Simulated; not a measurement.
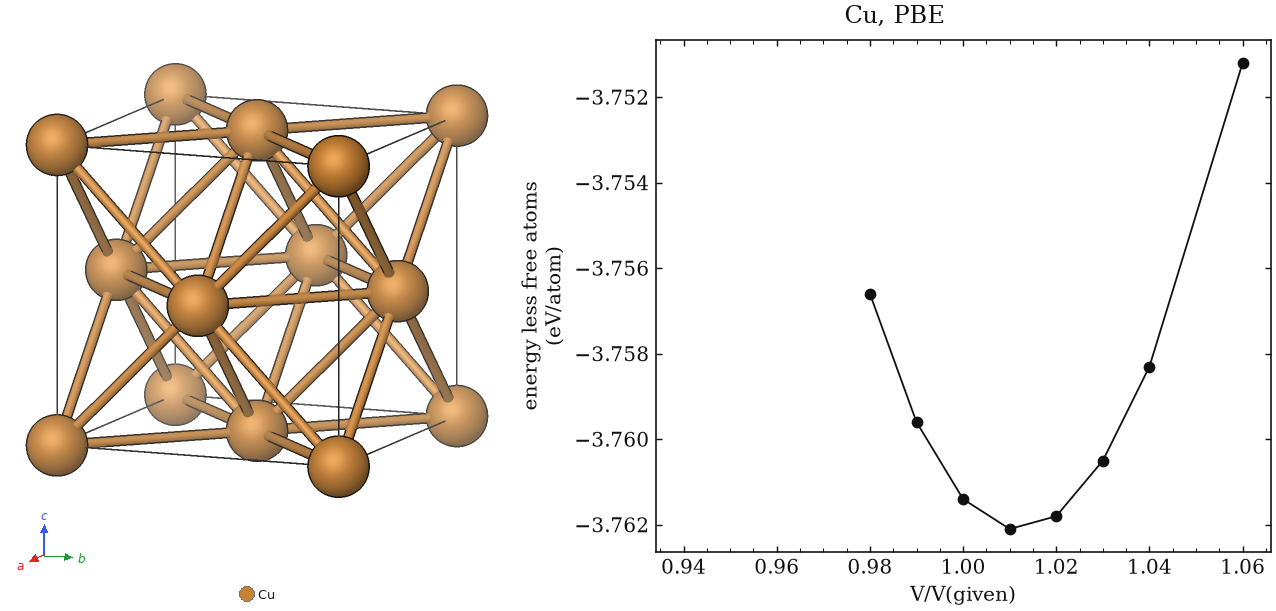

The figure shows the energy less free atoms against V/V(given) for Cu, space group Fm-3m (No. 225). The conventional cell is drawn beside the plot.

Structure:
```xyz
1
Lattice="0.0000 1.8075 1.8075 1.8075 0.0000 1.8075 1.8075 1.8075 0.0000" Properties=species:S:1:pos:R:3 pbc="T T T"
Cu    0.0000    0.0000    0.0000
```

Method: periodic Kohn-Sham DFT of a crystal at fixed atoms, scaled to the stated factor times the given cell, energy less spherical unpolarised free atoms. Level: PBE.

method all-electron LAPW; relativity scalar; k mesh 19×19×19; occupations Fermi–Dirac; smearing width 0.08 eV; basis error target 0.25 (meV/atom); nucleus Gaussian.

V(given) is 11.81 Å³/atom.

The points at V/V(given) 0.9400, 0.9405, 0.9600 and 0.9700 are left out of the plot. What values does the calculation give there?

```csv
V/V(given),energy less free atoms (eV/atom)
0.9400,-3.7315
0.9405,-3.7320
0.9600,-3.7469
0.9700,-3.7524
```

Time and hardware: 12 timed runs behind this took 19 to 22 s of wall time each (median 20 s), on one thread of Arm Neoverse V2. Launch command: `dft run input.yaml --threads 1 --pin off --max-ram 3072MiB --backend cpu --events-out ev --progress --plain --runs-dir out`. The hosts were shared, and the program was a development build.
